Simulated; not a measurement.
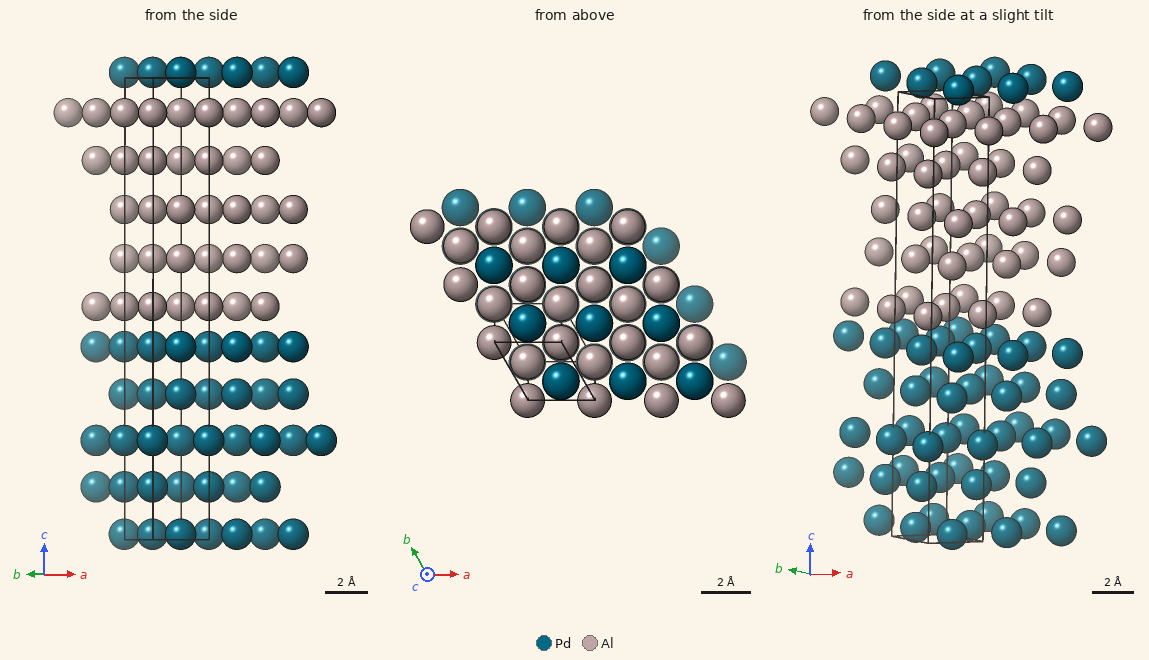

A spheres-only picture of a periodic stack of two materials, seen from the side, from above and from the side at a slight tilt; the box is the simulation cell in a reduced setting, and 3×3 cells are drawn in the plane (a layer on the cell's face shows at both ends).

**Describe the two parts of the stack.**

Pd (1 1 1) (Fm-3m, 5 atoms) and Al (1 1 1) (Fm-3m, 5 atoms).

**Give the in-plane cell and the period of the stack.**

The in-plane vectors are 2.74 and 2.74 Å long, those of Pd, to which Al is strained; the stack repeats after 22.5 Å.

The atoms and the stacking vector were relaxed with DFT PBEsol, scalar-relativistic, plane waves, PAW, the in-plane cell held. The two parents, named as they started, are listed structures, not always the stable forms, and thin layers can change their stacking on relaxation.

Time and hardware: the PBEsol cell relaxation behind this (10 atoms in its input) took 6.2 min on one thread (processor not recorded). The program was a development build.
